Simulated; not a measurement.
# Single-point calculation of CuSi12C12 (part 2 of 2)

The same run, continued: CuSi12C12 (slab, 25 atoms in the cell); DFT PBE+D3(BJ), scalar-relativistic, plane waves, PAW, PAW set soft_1, spin-polarised; cutoff 420 eV, 6×6×1 k-mesh, Gaussian smearing of 0.05 eV, collinear spins. The structure derives from an entry of the Crystallography Open Database.

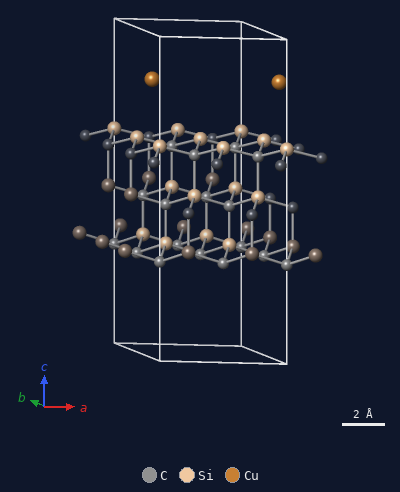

*The input geometry (ball-and-stick view of the cell of the calculation, with the vacuum cut short, seen slightly off an axis; neighbours outside the cell are drawn fainter).*

**Output, continued**
```
Per-site moments (μB) at R_I (Å): [(0.38412897609553415, 0.7767613166296221), (0.38757753506906173, 0.7767613166296219), (0.37665888779236717, 0.7767613166296221), (0.39905278405607514, 0.776761316629622), (0.0038130281733279635, 0.7767613161382708), (0.003975185732178081, 0.7767613161382708), (0.005657093634827858, 0.7767613161382708), (0.00416595290823069, 0.7767613161382708), (0.04090318370020452, 0.7707082783029686), (0.03873644859924569, 0.7707082783029688), (0.054776043876492556, 0.7707082783029688), (0.04227936179604868, 0.7707082783029688), (-0.009948670697196899, 0.7707082783029686), (-0.0132381365638486, 0.7707082783029688), (-0.006360530691313223, 0.7707082783029688), (-0.011102002774327442, 0.7707082783029688), (-0.023637362046099484, 0.7631226633718841), (-0.033295078049117195, 0.7631226633718842), (-0.01455820276207675, 0.7631226633718843), (-0.024646353473835092, 0.7631226633718842), (-0.05065021693765847, 0.7631226633718841), (-0.09965935897437993, 0.7631226633718842), (-0.1091641028342992, 0.7631226633718843), (-0.11076572594207751, 0.7631226633718842), (0.058843441372392113, 1.3468386487228223)]
Free energy (F): -17259.748887 eV
Harris-Foulkes:  -17259.748887 eV  (|F-HF|=8.94e-9)
Internal energy: -17259.745685 eV  (E = F + TS)
E sigma→0 (E₀):  -17259.747286 eV
Entropy (-TS):   -0.003202 eV (-0.128 meV/atom)
Fermi energy:    0.454126 eV
Dipole field:    D = 0.070575 V/Å  (p = 0.293593 e·Å, saw-weighted, corrected)
Work function:   Φ+ = 4.3057 eV   Φ− = 5.9276 eV
Levels:          The Fermi level and band energies are counted from a zero that moves with the ramp; work functions are not
--- Per-component energies (eV) ---
  E_band       = -1226.620729
  E_kinetic    = 1834.183649
  E_local      = -53833.395404  (includes V_loc(G=0)·N_el)
  E_nonlocal   = 1458.734362
  E_hartree    = 25780.555276
  E_xc         = -1320.031839
  E_vxc        = -1369.836116  (∫ρ·V_xc dr)
  E_paw        = -9169.005453  (= ΣΔE_a)
  E_vpaw       = -881.973273  (= ΣTr[D̂ρ^β])
  E_aug_tail   = 0.001622  (compensation charges beyond the density's cutoff)
  E_efield     = 0.010360  (sawtooth field / dipole correction)
  E_vefield    = 4.555007  (∫n·V_field dr)
  E_ewald      = 17995.014379
  E_disp       = -5.812637  (pairwise vdW)
  E_smearing   = -0.003202  (= −TS)
  E_closure    = 0.000000  (closes the sum)
  Σ components = -17259.748887   (vs F -17259.748887, Δ=0.00e0)
--- Forces (eV/Å), atoms counted from 1 ---
  atom   1  C     -0.00122999     0.01344211     2.51675572
  atom   2  C      0.03704584     0.00449847     2.50532993
  atom   3  C      0.00592710    -0.02238761     2.47813279
  atom   4  C     -0.03995767     0.00816489     2.52532775
  atom   5  Si    -0.03595351    -0.01038799    -3.33091397
  atom   6  Si     0.05272544     0.01968269    -3.34024629
  atom   7  Si     0.03368130    -0.06966407    -3.33029645
  atom   8  Si    -0.05360825     0.06104743    -3.34029636
  atom   9  C      0.03085711     0.01883797     0.63515065
  atom  10  C     -0.02296683    -0.01673507     0.69078336
  atom  11  C     -0.03565830     0.04975694     0.57333801
  atom  12  C      0.02203967    -0.05358170     0.64655428
  atom  13  Si     0.00728485    -0.00135520     0.47370317
  atom  14  Si    -0.00874670    -0.00732393     0.39293449
  atom  15  Si    -0.03565029     0.01293161     0.59241511
  atom  16  Si     0.01150549     0.00662101     0.39410569
  atom  17  C      0.08032184    -0.03496081    -0.87491364
  atom  18  C     -0.02185625     0.03645166    -0.71926069
  atom  19  C     -0.13750368     0.00225671    -1.22955540
  atom  20  C      0.03539968    -0.00108424    -0.63435043
  atom  21  Si    -0.25485920     0.46531879     1.80036680
  atom  22  Si     0.12535251    -0.30596592     0.82004108
  atom  23  Si     0.12536577     0.11405588     0.62599922
  atom  24  Si    -0.07704418    -0.10503692     0.71576116
  atom  25  Cu     0.15752982    -0.18458964    -1.58682763
  max |Σ_I F_I| component: 3.83e-5 eV/Å
--- Band table (eV; the first three rows and the last of 40) ---
  k-point 0 ↑: bands = ["-109.9723", "-67.4413", "-67.3834", "-67.3629", "-15.9960", "-14.6451", "-12.7404", "-12.7242", "-12.7090", "-12.6940", "-12.1336", "-12.1228", "-12.0991", "-10.3988", "-10.3777", "-10.3610", "-9.1182", "-9.1080", "-9.0927", "-8.3005", "-8.2853", "-8.2771", "-7.8884", "-7.1274", "-7.1187", "-7.1092", "-4.7418", "-4.3747", "-4.3565", "-4.3316", "-4.0253", "-4.0096", "-4.0019", "-3.6647", "-3.6420", "-3.6352", "-3.1126", "-3.1012", "-3.0945", "-2.1330", "-2.1316", "-1.5936", "-1.5930", "-1.4285", "-1.4235", "-1.4153", "-1.2834", "-0.6755", "-0.6453", "-0.6008", "-0.4309", "-0.3225", "-0.2925", "-0.2467", "-0.2401", "-0.1900", "0.0666", "0.0668", "0.6281", "0.7063", "0.7445", "1.9785", "2.0501", "2.1807", "2.2183", "3.3566", "3.3707", "3.3727", "4.1738", "4.3093", "4.4447", "4.6771", "4.7555", "5.3085", "5.3612", "5.3723", "5.5596", "5.7405", "5.8275", "5.9388", "6.1308", "6.5124", "6.5138"]
  k-point 1 ↑: bands = ["-109.9723", "-67.4413", "-67.3834", "-67.3629", "-15.8767", "-14.5312", "-13.2937", "-12.8509", "-12.8154", "-12.5972", "-12.3016", "-12.0993", "-12.0656", "-10.5365", "-10.3682", "-10.3383", "-8.9212", "-8.9162", "-8.7084", "-8.1905", "-8.1816", "-7.9623", "-7.7900", "-6.8885", "-6.8770", "-6.5178", "-4.7891", "-4.6828", "-4.6458", "-4.6226", "-4.3430", "-4.3148", "-3.9212", "-3.7358", "-3.7151", "-3.3586", "-3.3261", "-3.3109", "-3.0202", "-2.7183", "-2.3224", "-2.1791", "-1.8340", "-1.8255", "-1.7109", "-1.3419", "-1.1781", "-0.7395", "-0.6454", "-0.6185", "-0.4915", "-0.3580", "-0.3138", "-0.2910", "-0.2411", "-0.2375", "-0.1244", "-0.0574", "0.8312", "0.9349", "0.9670", "2.0066", "2.1830", "2.5419", "2.5807", "3.4981", "3.8638", "3.8793", "4.3220", "4.5192", "4.7067", "4.8234", "4.9452", "5.1472", "5.4214", "5.5996", "5.7366", "5.7962", "6.0063", "6.1275", "6.2302", "6.2989", "6.6020"]
  k-point 2 ↑: bands = ["-109.9723", "-67.4413", "-67.3834", "-67.3629", "-15.5221", "-14.1999", "-14.1664", "-13.0182", "-12.9885", "-12.9577", "-12.2678", "-12.0911", "-12.0564", "-11.0902", "-10.3202", "-10.2902", "-8.4549", "-8.4514", "-7.8491", "-7.8386", "-7.6966", "-7.5152", "-6.9636", "-6.4645", "-6.4542", "-5.7882", "-5.4267", "-5.4067", "-4.7625", "-4.6974", "-4.6071", "-4.5836", "-4.4084", "-4.3824", "-3.8831", "-3.6570", "-3.4119", "-3.3783", "-3.3642", "-3.2819", "-2.7913", "-2.7531", "-2.5176", "-2.5139", "-2.0288", "-1.7547", "-1.1108", "-0.8810", "-0.7037", "-0.6018", "-0.5669", "-0.3892", "-0.3751", "-0.3126", "-0.2916", "-0.2407", "-0.2323", "-0.0816", "1.0720", "1.2038", "1.2790", "1.9831", "2.5072", "3.3628", "3.3852", "3.8798", "4.2397", "4.2945", "4.6967", "4.8232", "4.9632", "5.0508", "5.2643", "5.3269", "5.4502", "5.5868", "5.7067", "6.0385", "6.1817", "6.2323", "6.4479", "6.6488", "6.8309"]
  k-point 19 ↓: bands = ["-110.0418", "-67.5213", "-67.4483", "-67.4100", "-14.9910", "-14.9738", "-13.6382", "-13.6236", "-13.1137", "-13.0887", "-12.0680", "-12.0472", "-11.3744", "-11.3637", "-9.7560", "-9.7487", "-8.1906", "-8.1861", "-7.7408", "-7.7397", "-7.2763", "-7.2598", "-6.2266", "-6.2104", "-5.9184", "-5.9124", "-5.7730", "-5.7639", "-4.9016", "-4.8975", "-4.8703", "-4.8554", "-4.5226", "-4.4976", "-4.0140", "-3.9978", "-3.4689", "-3.4634", "-3.3099", "-3.2832", "-2.6927", "-2.6792", "-2.5373", "-2.5349", "-2.4289", "-2.4168", "-0.5537", "-0.4527", "-0.4340", "-0.4007", "-0.3090", "-0.2724", "-0.2481", "-0.1770", "0.1046", "0.1514", "0.3029", "0.6447", "0.7477", "1.0389", "1.0445", "1.6622", "3.0629", "3.0800", "3.7231", "3.7989", "4.0655", "4.3778", "4.3972", "4.4947", "4.6052", "4.9417", "5.1343", "5.4978", "5.8195", "5.9017", "6.0019", "6.1206", "6.2046", "6.4334", "6.5443", "6.6413", "6.9010"]
--- Löwdin populations: 25 sites ---
  site symbol       q [e]    m [muB]
     0      C      4.6581     0.7632
     1      C      4.6566     0.7699
     2      C      4.6631     0.7480
     3      C      4.6496     0.7930
     4     Si      3.0376    -0.0409
     5     Si      3.0389    -0.0394
     6     Si      3.0345    -0.0336
     7     Si      3.0376    -0.0390
     8      C      4.9296     0.0653
     9      C      4.9294     0.0619
    10      C      4.9272     0.0870
    11      C      4.9289     0.0672
    12     Si      2.9936    -0.0380
    13     Si      2.9920    -0.0484
    14     Si      2.9973    -0.0266
    15     Si      2.9924    -0.0427
    16      C      4.8940    -0.0119
    17      C      4.8922    -0.0195
    18      C      4.8935    -0.0019
    19      C      4.8939    -0.0136
    20     Si      3.2321    -0.2803
    21     Si      3.1929    -0.5884
    22     Si      3.1846    -0.6547
    23     Si      3.1859    -0.6541
    24     Cu     19.0201     0.1843
  spilling = 0.009951 (of n_electrons = 115.000000)
```

**File populations.tsv**
```
# site	symbol	l	j	q_up	q_dn
# orbitals = lowdin
# n_electrons = 115.000000
# spilling = 0.009951
0	C	0_2S	-	0.664287	0.587839
0	C	1_2P	-	2.046335	1.359611
1	C	0_2S	-	0.664432	0.588203
1	C	1_2P	-	2.048777	1.355151
2	C	0_2S	-	0.663775	0.589480
2	C	1_2P	-	2.041767	1.368074
3	C	0_2S	-	0.665110	0.587197
3	C	1_2P	-	2.056168	1.341124
4	Si	0_3S	-	0.472941	0.483852
4	Si	1_3P	-	1.025439	1.055402
5	Si	0_3S	-	0.473061	0.483944
5	Si	1_3P	-	1.026712	1.055225
6	Si	0_3S	-	0.473308	0.483558
6	Si	1_3P	-	1.027181	1.050501
7	Si	0_3S	-	0.473060	0.483828
7	Si	1_3P	-	1.026266	1.054487
8	C	0_2S	-	0.581612	0.580147
8	C	1_2P	-	1.915800	1.852013
9	C	0_2S	-	0.581480	0.580045
9	C	1_2P	-	1.914180	1.853666
10	C	0_2S	-	0.582397	0.573348
10	C	1_2P	-	1.924713	1.846735
11	C	0_2S	-	0.581697	0.579019
11	C	1_2P	-	1.916344	1.851834
12	Si	0_3S	-	0.476986	0.488194
12	Si	1_3P	-	1.000816	1.027624
13	Si	0_3S	-	0.475560	0.489899
13	Si	1_3P	-	0.996258	1.030327
14	Si	0_3S	-	0.478559	0.486394
14	Si	1_3P	-	1.006797	1.025530
15	Si	0_3S	-	0.476736	0.488946
15	Si	1_3P	-	0.998133	1.028631
16	C	0_2S	-	0.573804	0.578175
16	C	1_2P	-	1.867219	1.874752
17	C	0_2S	-	0.573545	0.579033
17	C	1_2P	-	1.862790	1.876849
18	C	0_2S	-	0.575097	0.577207
18	C	1_2P	-	1.870715	1.870489
19	C	0_2S	-	0.573608	0.579023
19	C	1_2P	-	1.866524	1.874751
20	Si	0_3S	-	0.497164	0.544286
20	Si	1_3P	-	0.978705	1.211928
21	Si	0_3S	-	0.476022	0.574175
21	Si	1_3P	-	0.826207	1.316480
22	Si	0_3S	-	0.472025	0.580996
22	Si	1_3P	-	0.792909	1.338676
23	Si	0_3S	-	0.471250	0.580881
23	Si	1_3P	-	0.794651	1.339076
24	Cu	0_3S	-	0.998930	0.999080
24	Cu	0_4S	-	0.665420	0.442910
24	Cu	1_3P	-	2.999694	2.999774
24	Cu	2_3D	-	4.938153	4.976107
```

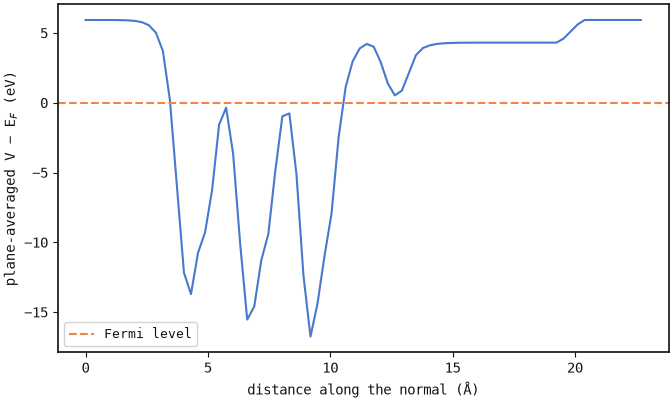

*Plane average of the electrostatic potential energy of an electron across the cell, from the Fermi level.*

The vacuum level lies 4.31 eV above the Fermi level on the upper side and 5.93 eV on the lower.

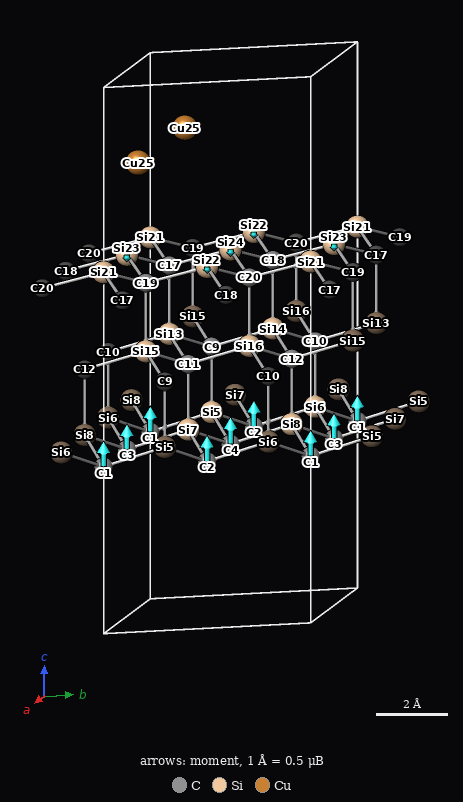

*Magnetic moments of the sites as teal arrows (ball-and-stick view of the cell of the calculation, with the vacuum cut short, seen slightly off an axis; neighbours outside the cell are drawn fainter; atoms are numbered from 1 in the order of the input); small moments hardly show. The run is collinear, so the axis drawn is arbitrary.*

Site moments: C4 (0.40 μB); C2 (0.39 μB); C1, C3 (0.38 μB); Si23, Si24 (−0.11 μB); Si22 (−0.10 μB); Cu25 (0.06 μB); C11 (0.05 μB), among others. They are counted near the atoms and needn't add up to the moment of the cell.

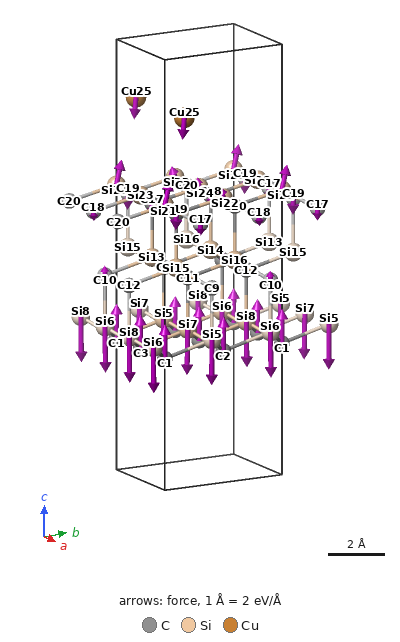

*Forces on the atoms as pink arrows (ball-and-stick view of the cell of the calculation, with the vacuum cut short, seen slightly off an axis; neighbours outside the cell are drawn fainter; atoms are numbered from 1 in the order of the input).*

The largest act on Si6, Si8 (3.34 eV/Å); Si5, Si7 (3.33 eV/Å); C4 (2.53 eV/Å); C1 (2.52 eV/Å), among others. The geometry is not a stationary point of this energy.

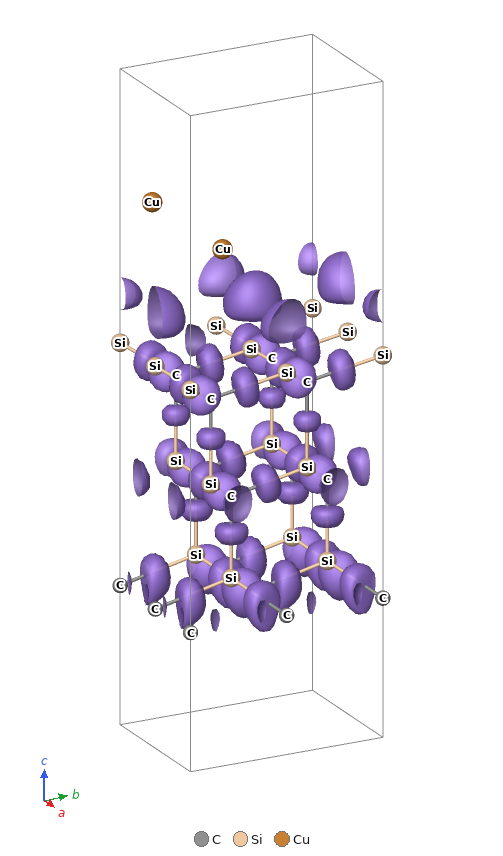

*Isosurface of the electron localisation function at 0.85 (purple), seen slightly off an axis. Only the valence region is drawn (cores and ρ < 0.01 e/Å³ removed). Sticks mark near contacts.*

Counts are for one cell; the picture repeats the cell along the surface. Along the contacts the grid gives the following. Si–C (1.85 Å): the ELF peaks at about 0.95 between the atoms, which marks a shared electron pair. In a PAW calculation such maps are meaningful between the atoms, not at the nuclei.

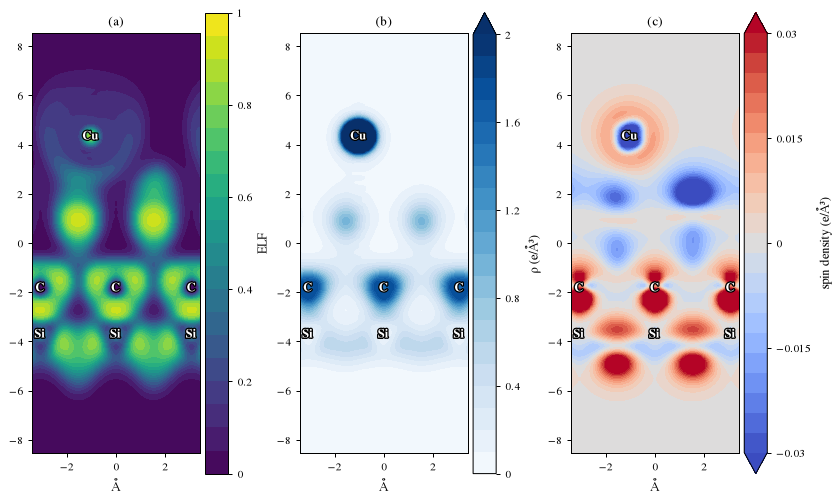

*(a) ELF; (b) valence charge density (pseudo); (c) spin density (up minus down) on the (11̄0) plane of the calculation cell, a cut from vacuum to vacuum.*

Atoms in the plane: Si, C and Cu. The density dies away to nearly zero in the vacuum. The strong features right at Cu lie inside the PAW spheres (semicore, d or f shells) and say nothing about bonding. The cell of the calculation (25 atoms) carries 1.0 μB net.

The run was set up as follows.

**The input**
```yaml
crystal:
  lattice:
    - [6.1500408169, 0.0, 0.0]
    - [-3.0750204085, 5.3260915818, 0.0]
    - [0.0, 0.0, 22.9811033096]
  atoms:
    - { symbol: C, position: [0.0, 0.0, 0.1740560471] }
    - { symbol: C, position: [0.0, 0.5, 0.1740560471] }
    - { symbol: C, position: [0.5, 0.0, 0.1740560471] }
    - { symbol: C, position: [0.5, 0.5, 0.1740560471] }
    - { symbol: Si, position: [0.1666666667, 0.3333333333, 0.2013691793] }
    - { symbol: Si, position: [0.1666666667, 0.8333333333, 0.2013691793] }
    - { symbol: Si, position: [0.6666666667, 0.3333333333, 0.2013691793] }
    - { symbol: Si, position: [0.6666666667, 0.8333333333, 0.2013691793] }
    - { symbol: C, position: [0.1666666667, 0.3333333333, 0.2833085758] }
    - { symbol: C, position: [0.1666666667, 0.8333333333, 0.2833085758] }
    - { symbol: C, position: [0.6666666667, 0.3333333333, 0.2833085758] }
    - { symbol: C, position: [0.6666666667, 0.8333333333, 0.2833085758] }
    - { symbol: Si, position: [0.3333333333, 0.1666666667, 0.3086418353] }
    - { symbol: Si, position: [0.3333333333, 0.6666666667, 0.3086418353] }
    - { symbol: Si, position: [0.8333333333, 0.1666666667, 0.3086418353] }
    - { symbol: Si, position: [0.8333333333, 0.6666666667, 0.3086418353] }
    - { symbol: C, position: [0.3333333333, 0.1666666667, 0.3942781704] }
    - { symbol: C, position: [0.3333333333, 0.6666666667, 0.3942781704] }
    - { symbol: C, position: [0.8333333333, 0.1666666667, 0.3942781704] }
    - { symbol: C, position: [0.8333333333, 0.6666666667, 0.3942781704] }
    - { symbol: Si, position: [0.0, 0.0, 0.4169122422] }
    - { symbol: Si, position: [0.0, 0.5, 0.4169122422] }
    - { symbol: Si, position: [0.5, 0.0, 0.4169122422] }
    - { symbol: Si, position: [0.5, 0.5, 0.4169122422] }
    - { symbol: Cu, position: [0.0, 0.1666666667, 0.5518056787], spin: 1.0 }
basis:
  ecutwfc: 420
kpoints:
  mp_grid: { grid: [6, 6, 1] }
hamiltonian:
  xc: pbe
  pseudopotentials: { kind: paw, paw: { folder: soft_1 } }
  dispersion: d3bj
scf:
  occupations: { method: gaussian, width: 0.05 }
output:
  forces: true
  eigenvalues: true
  populations: true
  write_density: true
  write_potential: true
  elf: true
  volumetric_format: npy
magnetization:
  spin_polarized: true
efield:
  axis: 3
  dipole_correction: true
  ramp_width: 0.04
```

Launched with:
```bash
dft run input.yaml --threads 2 --pin off --max-ram 6144MiB --backend cpu --events-out ev --progress --plain --runs-dir out
```

**Results in brief**

```csv
quantity,value
outcome,converged
electrons treated,115
free energy,−17259.7489 eV
"work function, top face",4.31 eV
"work function, bottom face",5.93 eV
Fermi energy,0.454 eV
gap on the k-point mesh,none (metallic)
net moment of the cell,1.00 μB
integrated absolute moment,6.05 μB
work function (upper face),4.31 eV
largest force (length of the vector),3.341 eV/Å
hardware,"2 threads of Arm Neoverse N1, 98 GiB of memory available, shared host"
wall time,14 min (CPU time 28 min)
peak memory,2.2 GiB
```

**Remarks**

Notes on the run: the exchange-correlation potential is rough where the density is thin.
